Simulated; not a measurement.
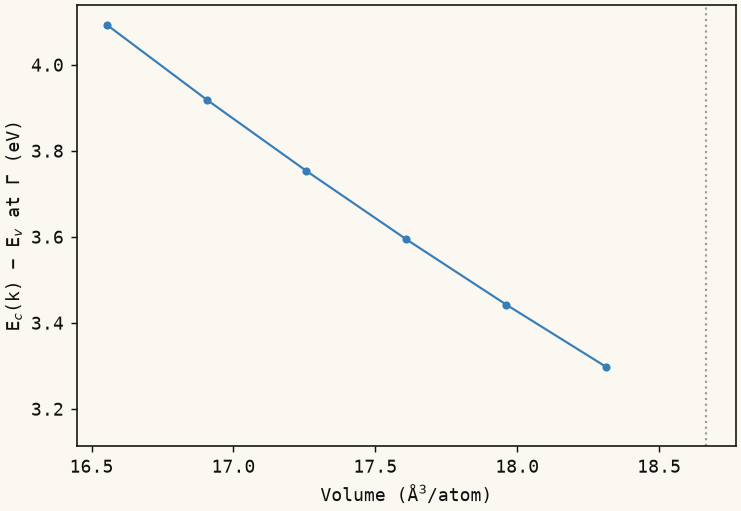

Lowest conduction level at Γ, counted from the valence-band top at Γ. One run is left out (dotted line).

System: rocksalt MgS, space group Fm-3m (No. 225), 2 atoms in the primitive cell. The cell is scaled uniformly. PBEsol, built-in PAW, no spin polarisation, no spin-orbit coupling, 9×9×9 k mesh, 420 eV cutoff.

| volume | Γ (eV) | pressure (GPa) |
| --- | --- | --- |
| 16.55 Å³/atom | 4.09 | 4.3 |
| 16.91 Å³/atom | 3.92 | 2.4 |
| 17.26 Å³/atom | 3.75 | 0.6 |
| 17.61 Å³/atom | 3.59 | −0.9 |
| 17.96 Å³/atom | 3.44 | −2.3 |
| 18.31 Å³/atom | 3.30 | −3.6 |

Question: Fill in the row for 18.67 Å³/atom.

Answer: A fit through the other points against the logarithm of the volume gives 3.14 eV at Γ (a straight line). The run itself gives 3.16 eV, within 0.02 eV of the estimate.

Question: What is the deformation potential dE/d ln V?

Answer: A straight line against ln V has a slope of −7.8 eV at Γ.

The smallest gap over all k points computed is 2.96, 2.91, 2.87, 2.83, 2.79, 2.75 and 2.71 eV in turn; it lies up to 1.14 eV under the lowest value plotted. The PAW data sets were made with another functional. LDA, GGA and most meta-GGA functionals understate gaps. A mesh with an odd division misses points of the zone boundary, where a smaller gap can lie.

Run times: 7 timed runs behind this (PBEsol single point; inputs of 2 atoms) needed 0.96 to 1.5 s of wall time each (median 1.1 s), on 2 threads of Arm Neoverse N1. Launch command: `dft run input.yaml --threads 2 --pin off --max-ram 5632MiB --backend cpu --events-out ev --progress --plain --runs-dir out`. The hosts were shared, and the program was a development build.
